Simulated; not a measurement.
Density-of-states calculation, with input and output: LuCrO₄ (part 2 of 3)

Continued. System: LuCrO₄ (disordered cell, 18 atoms in the cell). Method: DFT PBE, scalar-relativistic, plane waves, PAW, spin-polarised; cutoff 420 eV, 2×2×2 k-mesh, Gaussian smearing of 0.05 eV, collinear spins. The structure derives from a Materials Project entry. It belongs to a series of runs on one base structure; here: the glass on a finer mesh.

Geometry of the input (Å; fractional positions):
```
6.4068  0.0000  0.0000
0.0000  6.4068  0.0000
0.0000  0.0000  6.4068
Cr 0.0123  0.0730  0.2094
Cr 0.3616  0.9181  0.4990
Cr 0.7095  0.4372  0.8798
Lu 0.2460  0.5349  -0.0228
Lu 0.6565  0.4006  0.4327
Lu 0.9794  0.9607  0.7999
O  0.1539  0.8395  0.0879
O  0.4791  0.4929  0.7268
O  0.7694  0.2190  0.7243
O  0.4403  0.1460  0.4107
O  0.1211  0.2208  0.9946
O  0.7854  0.0123  0.1175
O  0.0876  0.9182  0.4661
O  0.3720  0.9143  0.7523
O  0.5228  0.7415  0.4066
O  0.5554  0.4561  0.1120
O  0.9136  0.6157  0.8251
O  0.9686  0.3112  0.3455
```

## Output, continued
```
  k-point 1 ↑: bands = ["-66.1204", "-65.7122", "-65.2088", "-47.3816", "-47.2583", "-47.0699", "-37.6130", "-37.5253", "-37.4668", "-37.4055", "-36.9690", "-36.8512", "-36.6652", "-36.6298", "-36.4589", "-18.3329", "-18.2742", "-18.2235", "-18.1488", "-18.0970", "-18.0649", "-17.9789", "-17.8958", "-17.8740", "-11.0724", "-10.6438", "-10.6020", "-10.3384", "-10.2595", "-10.1504", "-9.8057", "-9.7986", "-9.6521", "-9.5630", "-9.1432", "-8.8676", "1.4576", "1.8016", "1.9045", "2.0794",
      "2.2587", "2.2874", "2.3603", "2.5499", "2.6679", "2.7027", "2.7319", "2.8984", "2.9943", "3.1590", "3.1687", "3.2945", "3.3046", "3.5290", "3.5707", "3.6043", "3.6808", "3.7295", "3.8684", "3.9095", "3.9256", "3.9596", "3.9775", "3.9844", "4.0330", "4.0615", "4.0683", "4.0769", "4.0952", "4.1369", "4.1469", "4.1947", "4.2235", "4.2497", "4.2812", "4.3270", "4.3570", "4.4019", "4.4565", "4.5379",
      "4.8053", "4.9484", "4.9744", "5.1032", "5.2595", "5.4221", "5.5123", "5.5922", "5.6783", "5.9033", "6.0319", "6.3393", "6.5453", "7.7085", "7.9282", "8.0382", "8.4269", "8.5292", "8.7270", "8.8314", "9.3635", "9.4843", "9.8128", "10.1039", "10.2309", "10.4671", "10.8221", "11.1635", "12.1473", "12.3665", "12.7762", "12.9877", "13.2623", "13.3652", "13.6829", "13.9942", "14.2218", "14.3639", "14.5670", "14.9180",
      "15.0463", "15.3362", "15.6152", "15.9526", "16.3689", "17.1176", "17.1536", "17.4604", "17.6059", "17.9778", "18.2337", "18.3268", "18.5892", "19.0999", "19.3318", "19.6620", "20.0123", "20.2543", "20.5959", "20.8618", "20.9812", "21.4333", "21.7087", "22.1828", "22.4389", "22.4845", "23.1236", "23.3806", "23.4409", "23.6635", "23.8943", "24.3045", "24.5136", "24.7444", "24.8684", "25.0327", "25.3568", "25.5162", "25.8380", "26.0045",
      "26.3221", "26.5204", "26.5995", "26.7238", "27.2343", "27.2818", "27.6093", "27.8192", "28.0852", "28.3253", "28.3434", "28.6385", "28.7483", "29.0269", "29.2249", "29.3236", "29.6140", "29.8055", "30.1444", "30.1919", "30.3012", "30.4067", "30.6399", "31.0178", "31.2183", "31.4084", "31.4573", "31.7471", "32.0102", "32.3158", "32.5557", "32.8218", "32.8842", "33.1547", "33.4285", "33.6117", "33.8085", "33.9679", "34.2930", "34.4075",
      "34.5136", "34.6962", "34.9470", "35.0695", "35.2914", "35.6105", "36.0966", "36.1418", "36.4625", "36.7172", "36.9426", "37.0681", "37.1990", "37.2857", "37.3987", "37.7554", "37.7845", "37.9913", "38.2028", "38.3223", "38.4744"]
  k-point 2 ↑: bands = ["-66.1204", "-65.7122", "-65.2088", "-47.3816", "-47.2583", "-47.0698", "-37.6130", "-37.5253", "-37.4668", "-37.4055", "-36.9690", "-36.8512", "-36.6652", "-36.6299", "-36.4590", "-18.3266", "-18.2774", "-18.2360", "-18.1515", "-18.0816", "-18.0491", "-17.9842", "-17.9004", "-17.8730", "-11.1715", "-10.5810", "-10.5229", "-10.3971", "-10.3208", "-10.1257", "-9.9252", "-9.7274", "-9.5581", "-9.5044", "-9.2072", "-8.8706", "1.4348", "1.6437", "1.9422", "2.0612",
      "2.1180", "2.3762", "2.4468", "2.5408", "2.6423", "2.6669", "2.8249", "2.9800", "3.0220", "3.0308", "3.1926", "3.2769", "3.4234", "3.5005", "3.5400", "3.6187", "3.7103", "3.7704", "3.8715", "3.9093", "3.9291", "3.9412", "3.9666", "4.0036", "4.0438", "4.0676", "4.0745", "4.0905", "4.1193", "4.1666", "4.1923", "4.2206", "4.2472", "4.2568", "4.2727", "4.3340", "4.3939", "4.4264", "4.5051", "4.5678",
      "4.6736", "4.7918", "4.8157", "5.0761", "5.2581", "5.4159", "5.5097", "5.6524", "5.8089", "5.9003", "5.9829", "6.2122", "6.6254", "7.8761", "7.9616", "8.0086", "8.4067", "8.4540", "8.7232", "8.9125", "9.3429", "9.5793", "9.8688", "10.0918", "10.2274", "10.4113", "10.8392", "11.0266", "12.0729", "12.3982", "12.8711", "13.1981", "13.3204", "13.5572", "13.8371", "13.8786", "13.9920", "14.2061", "14.6861", "14.9136",
      "15.0090", "15.2711", "15.7748", "16.1642", "16.4242", "16.7205", "16.8989", "17.1540", "17.6417", "17.8906", "18.2262", "18.4381", "18.6378", "18.9372", "19.2947", "19.7944", "19.9328", "20.2136", "20.6435", "20.9345", "21.1437", "21.4008", "21.6544", "21.9204", "22.2826", "22.8316", "23.1281", "23.1655", "23.4718", "23.5049", "23.9288", "24.0189", "24.1953", "24.4251", "24.8400", "24.9637", "25.3459", "25.7525", "25.9208", "26.0427",
      "26.2792", "26.4538", "26.6180", "26.9892", "27.4133", "27.5630", "27.8458", "27.9638", "28.0683", "28.1671", "28.3752", "28.6844", "28.9394", "29.0670", "29.2267", "29.6292", "29.8411", "30.0001", "30.1948", "30.3117", "30.3977", "30.7012", "30.8726", "31.1571", "31.3850", "31.5191", "31.5570", "31.7458", "32.1565", "32.2974", "32.3579", "32.7544", "33.0005", "33.0071", "33.3123", "33.4521", "33.4883", "33.7528", "34.0826", "34.3231",
      "34.4623", "34.6756", "35.0204", "35.4404", "35.5812", "35.7324", "35.7479", "36.0988", "36.2771", "36.3999", "36.4877", "36.8409", "37.2633", "37.3225", "37.5574", "37.5889", "37.8103", "38.1082", "38.1891", "38.3354", "38.3992"]
  k-point 7 ↓: bands = ["-65.9120", "-64.7368", "-63.3565", "-47.3760", "-47.2490", "-47.0615", "-37.4014", "-37.3587", "-37.2416", "-36.9050", "-35.7752", "-35.7013", "-35.1713", "-34.9642", "-34.2189", "-18.3244", "-18.2688", "-18.2273", "-18.1354", "-18.0737", "-18.0371", "-17.9760", "-17.8756", "-17.8618", "-11.0404", "-10.6326", "-10.5461", "-10.3915", "-10.2189", "-10.0049", "-9.8999", "-9.8100", "-9.7238", "-9.4888", "-9.1537", "-8.8374", "1.5320", "1.7442", "1.9956", "2.1847",
      "2.3034", "2.4164", "2.5648", "2.6132", "2.7881", "2.9184", "2.9930", "3.0715", "3.2290", "3.2710", "3.3113", "3.4099", "3.4499", "3.5634", "3.6305", "3.7397", "3.7750", "3.8102", "3.8558", "3.8927", "3.9436", "3.9472", "3.9805", "4.0057", "4.0324", "4.0568", "4.0727", "4.0961", "4.1125", "4.1574", "4.1926", "4.2115", "4.2441", "4.2712", "4.3139", "4.3362", "4.3767", "4.4200", "4.5520", "4.5955",
      "4.7917", "4.9167", "5.0123", "5.1572", "5.2468", "5.5410", "5.5733", "5.6920", "5.8926", "6.0129", "6.0523", "6.4222", "6.7676", "8.5213", "8.5322", "9.1260", "9.2474", "9.3776", "9.6855", "9.8641", "10.0162", "10.1003", "10.2170", "10.4310", "10.5924", "11.0400", "11.1272", "11.2957", "12.5708", "12.6851", "13.0580", "13.1942", "13.2760", "13.5426", "13.8494", "14.1594", "14.2813", "14.5586", "14.7878", "14.9910",
      "15.1765", "15.5682", "15.7571", "15.9026", "15.9966", "16.3680", "16.4034", "16.6508", "16.8437", "17.1338", "17.7037", "18.9825", "19.5702", "19.7472", "20.0959", "20.3772", "20.5125", "20.8020", "20.9615", "21.1174", "21.4179", "21.6240", "21.9345", "22.2433", "22.3480", "22.4794", "22.9174", "22.9723", "23.3892", "23.5069", "23.6531", "23.9245", "24.2170", "24.4549", "24.7932", "25.1063", "25.2725", "25.9146", "26.2524", "26.3218",
      "26.5153", "26.7060", "27.0103", "27.0896", "27.3412", "27.5133", "27.8866", "27.9222", "28.1147", "28.4109", "28.5860", "28.7082", "28.8690", "29.2376", "29.4391", "29.5796", "29.6681", "30.0491", "30.1895", "30.2707", "30.6521", "30.8105", "30.9198", "31.3339", "31.4732", "31.6988", "31.7207", "31.8309", "32.0562", "32.2284", "32.3853", "32.6399", "33.0296", "33.4740", "33.6241", "33.8798", "33.9864", "34.1507", "34.2459", "34.3950",
      "34.6972", "34.9236", "35.1636", "35.2545", "35.5283", "35.5452", "35.7271", "36.0008", "36.0748", "36.2202", "36.6967", "36.7957", "37.0122", "37.2068", "37.3197", "37.3828", "37.6416", "37.8932", "37.9610", "38.0852", "38.2177"]
--- Löwdin populations: 18 sites ---
  site symbol       q [e]    m [muB]
     0     Cr     12.7177     0.8538
     1     Cr     12.6896     0.1737
     2     Cr     12.6911     1.6900
     3     Lu     23.8139     0.0528
     4     Lu     23.8992     0.0425
     5     Lu     23.8943     0.0291
     6      O      6.6438     0.0028
     7      O      6.5992     0.0531
     8      O      6.5927    -0.0037
     9      O      6.4626     0.0028
    10      O      6.5902     0.0053
    11      O      6.3777    -0.0750
    12      O      6.6011    -0.0079
    13      O      6.4120     0.0021
    14      O      6.4674    -0.0087
    15      O      6.6152     0.0183
    16      O      6.6475    -0.0025
    17      O      6.6314     0.0972
  spilling = 0.003457 (of n_electrons = 189.000000)
--- Bader charges: 18 sites ---
  site symbol  charge [e]  shift [e]    m [muB]
     0     Cr      1.9908     0.0091     0.8788
     1     Cr      2.0658     0.0144     0.1784
     2     Cr      1.8541     0.0077     1.7083
     3     Lu      2.1924     0.0017     0.0282
     4     Lu      2.1917     0.0018     0.0229
     5     Lu      2.1678     0.0012     0.0157
     6      O     -1.1610     0.0014     0.0097
     7      O     -1.1148     0.0022     0.0559
     8      O     -1.1240     0.0028     0.0111
     9      O     -0.9141     0.0045     0.0049
    10      O     -1.1267     0.0023     0.0098
    11      O     -0.7960     0.0044    -0.0623
    12      O     -1.0756     0.0025     0.0017
    13      O     -0.8135     0.0041     0.0032
    14      O     -0.8818     0.0042    -0.0060
    15      O     -1.1747     0.0025     0.0323
    16      O     -1.1873     0.0023     0.0122
    17      O     -1.0933     0.0028     0.0952
  estimated error of the sums over rays = 6.6e-4 e
```

## File bader_charges.tsv
```
# site	symbol	x_ang	y_ang	z_ang	partial_charge_e	electrons	volume_ang3	relative_density_drop	shared_charge_e	partial_wave_shift_e	spin_moment_mub
# quadrature_error_electrons = 6.6e-4
0	Cr	0.0787	0.4679	1.3416	1.99082	22.00918	7.38	-	1.99082	0.00907	0.87880
1	Cr	2.3167	5.8822	3.1972	2.06579	21.93421	7.71	-	2.06579	0.01436	0.17839
2	Cr	4.5459	2.8011	5.6369	1.85409	22.14591	9.09	-	1.85409	0.00772	1.70835
3	Lu	1.5762	3.4272	-0.1460	2.19242	68.80758	14.48	-	2.19242	0.00171	0.02821
4	Lu	4.2061	2.5667	2.7720	2.19171	68.80829	13.39	-	2.19171	0.00175	0.02288
5	Lu	6.2750	6.1550	5.1247	2.16784	68.83216	13.29	-	2.16784	0.00119	0.01572
6	O	0.9862	5.3783	0.5631	-1.16095	9.16095	15.18	-	-1.16095	0.00136	0.00968
7	O	3.0692	3.1579	4.6561	-1.11477	9.11477	15.44	-	-1.11477	0.00223	0.05587
8	O	4.9295	1.4028	4.6407	-1.12397	9.12397	14.78	-	-1.12397	0.00276	0.01112
9	O	2.8211	0.9357	2.6314	-0.91409	8.91409	15.92	-	-0.91409	0.00448	0.00494
10	O	0.7756	1.4147	6.3724	-1.12670	9.12670	14.83	-	-1.12670	0.00230	0.00982
11	O	5.0321	0.0788	0.7528	-0.79601	8.79601	16.59	-	-0.79601	0.00436	-0.06227
12	O	0.5610	5.8828	2.9861	-1.07556	9.07556	15.80	-	-1.07556	0.00252	0.00168
13	O	2.3833	5.8576	4.8197	-0.81346	8.81346	16.46	-	-0.81346	0.00413	0.00316
14	O	3.3494	4.7504	2.6048	-0.88185	8.88185	17.47	-	-0.88185	0.00418	-0.00604
15	O	3.5580	2.9222	0.7174	-1.17470	9.17470	16.14	-	-1.17470	0.00246	0.03230
16	O	5.8530	3.9449	5.2863	-1.18726	9.18726	17.89	-	-1.18726	0.00226	0.01221
17	O	6.2054	1.9939	2.2133	-1.09332	9.09332	18.86	-	-1.09332	0.00275	0.09517
```

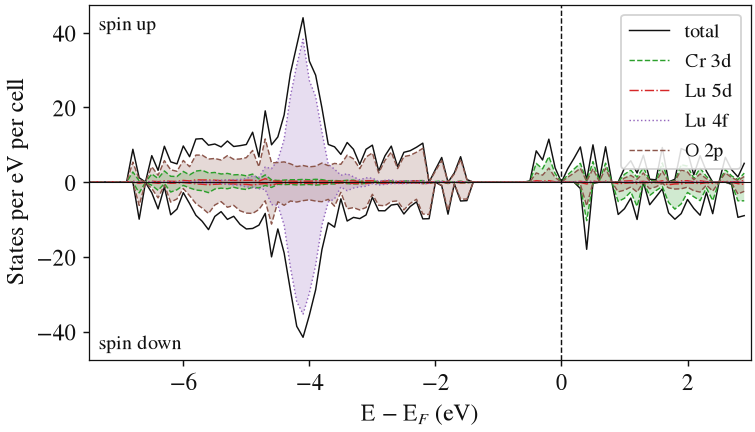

Density of states (projected on Löwdin-orthogonalised atomic shells), with energies from the Fermi level.

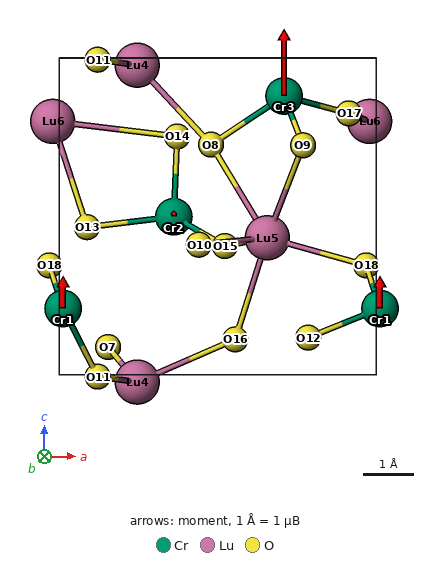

Magnetic moments of the sites as red arrows (ball-and-stick view of the cell of the calculation, along the b axis; atoms are numbered from 1 in the order of the input); small moments hardly show. The run is collinear, so the axis drawn is arbitrary. Site moments: Cr3 (1.37 μB); Cr1 (0.67 μB); Cr2 (0.14 μB); O18 (0.06 μB); O12 (−0.06 μB). They are counted near the atoms and needn't add up to the moment of the cell.

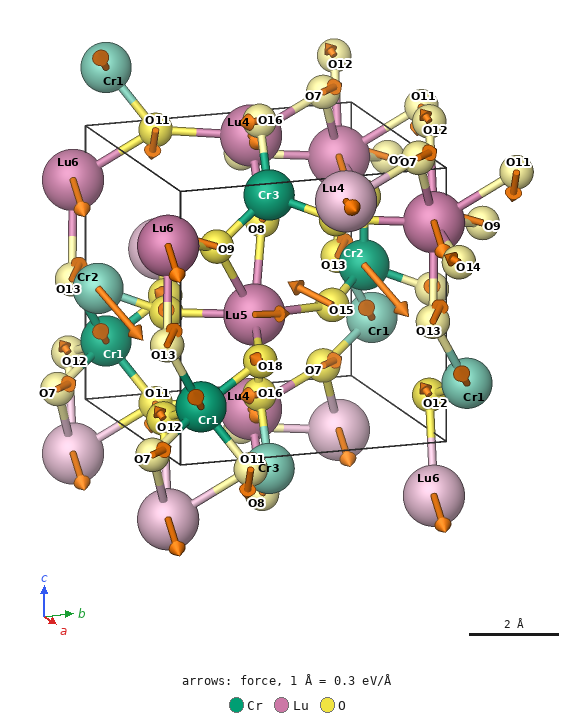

Forces on the atoms as orange arrows (ball-and-stick view of the cell of the calculation, seen slightly off an axis; neighbours outside the cell are drawn fainter; atoms are numbered from 1 in the order of the input). The largest act on Cr2 (0.53 eV/Å); Lu6 (0.45 eV/Å); O15 (0.39 eV/Å); Lu5 (0.32 eV/Å), among others. 

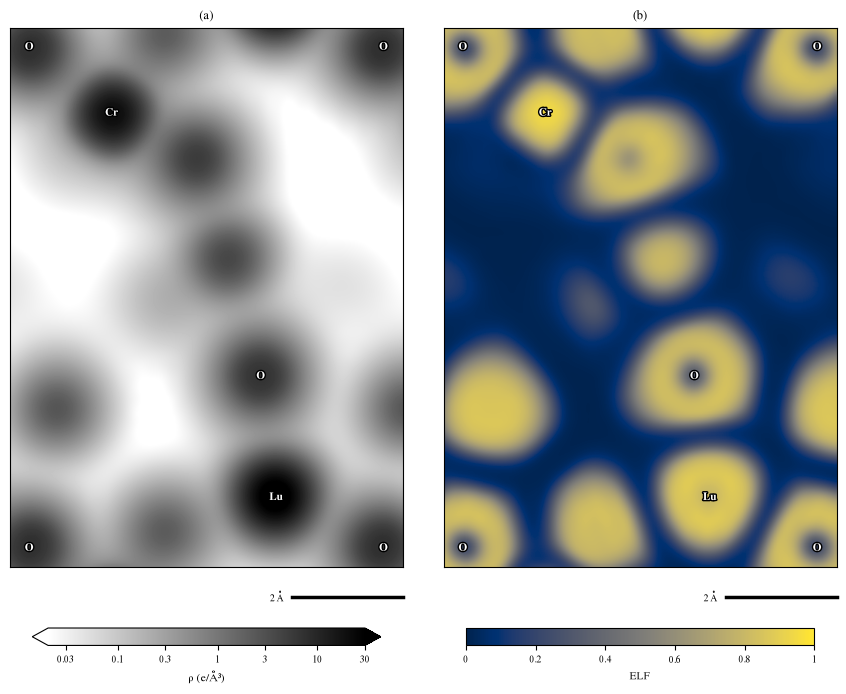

(a) valence pseudo-density; (b) electron localisation function on the (101) plane of the calculation cell. The section cuts through Cr, Lu and O sites. Lu–O (2.16 Å): ρ is about 0.56 e/Å³ halfway; the ELF peaks at about 0.80 in the valence shell of O, 0.6 Å from its nucleus, and drops to about 0.15 between the two atoms. Lu–O (2.16 Å): the density is about 0.56 e/Å³ at the midpoint; the ELF peaks at about 0.80 in the valence shell of O, 0.6 Å from its nucleus, and drops to about 0.15 between the two atoms. Away from the nuclei the density in this plane falls to 0.006 e/Å³ at its lowest. The strong features right at Cr and Lu lie inside the PAW spheres (semicore, d or f shells) and say nothing about bonding. The fields are those of the smooth PAW valence density.

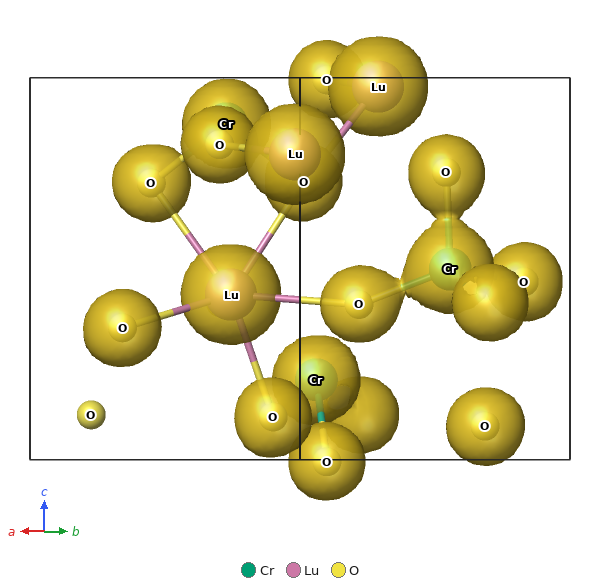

Isosurface of the valence pseudo-density at 1.5 e/Å³ (yellow), seen along [110]. Sticks mark near contacts. The outline is the calculation cell. At this value the density breaks into separate islands; it holds about 70 % of the electrons treated as valence (semicore included). It is pinched off along the Lu–O (2.14 Å), Cr–O (1.76 Å) and Cr–O (1.81 Å) contacts. On the grid the lowest density along these lines, outside the cores, is 1.7 e/Å³ (Cr–O, 1.62 Å), 0.54 e/Å³ (Lu–O, 2.14 Å), 1.1 e/Å³ (Cr–O, 1.76 Å) and 1 e/Å³ (Cr–O, 1.81 Å).

The PBE single point behind this (18 atoms in its input) took 39 s of wall time on 8 threads of Arm Neoverse V2, with a peak memory of 2.2 GiB. Command: `dft run input.yaml --threads 8 --pin off --max-ram 14336MiB --backend cpu --events-out ev --progress --plain --runs-dir out`. The host was shared, so the time is rough. The program was a development build.
